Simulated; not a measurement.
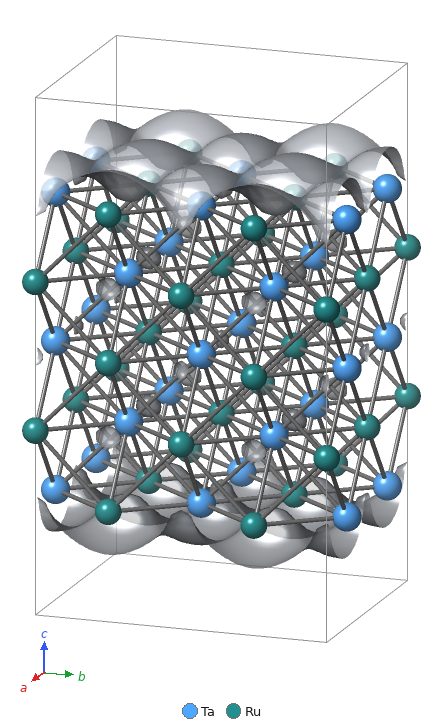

Figure 1: TaRu (slab). Isosurface of the valence charge density (pseudo) at 0.2 e/Å³ (grey), seen slightly off an axis. Sticks mark near contacts.

Not relaxed (largest force component 1.1 eV/Å); computed without spin polarisation.

Level of theory: DFT PBE, scalar-relativistic, plane waves, PAW.

How is the density connected at this value?

At this value the density is joined into sheets; it holds about 100 % of the electrons treated as valence (semicore included). It bridges the sampled Ta–Ru (2.76 Å), Ta–Ta (3.06 Å) and Ru–Ru (3.06 Å) contacts, where the density stays above the isovalue. On the grid the lowest density along these lines, outside the cores, is 0.36 e/Å³ (Ta–Ru, 2.76 Å), 0.25 e/Å³ (Ta–Ta, 3.06 Å) and 0.26 e/Å³ (Ru–Ru, 3.06 Å).

Does the calculation make it a metal, or give it a gap?

It has no gap at the Fermi level at this level of theory.

Cost: the PBE single point behind this (10 atoms in its input) needed 20 s of wall time on 4 threads of Intel Xeon at 2.6 GHz (Ice Lake), with a peak memory of 1.4 GiB. The host was shared with other jobs. The program was a development build.
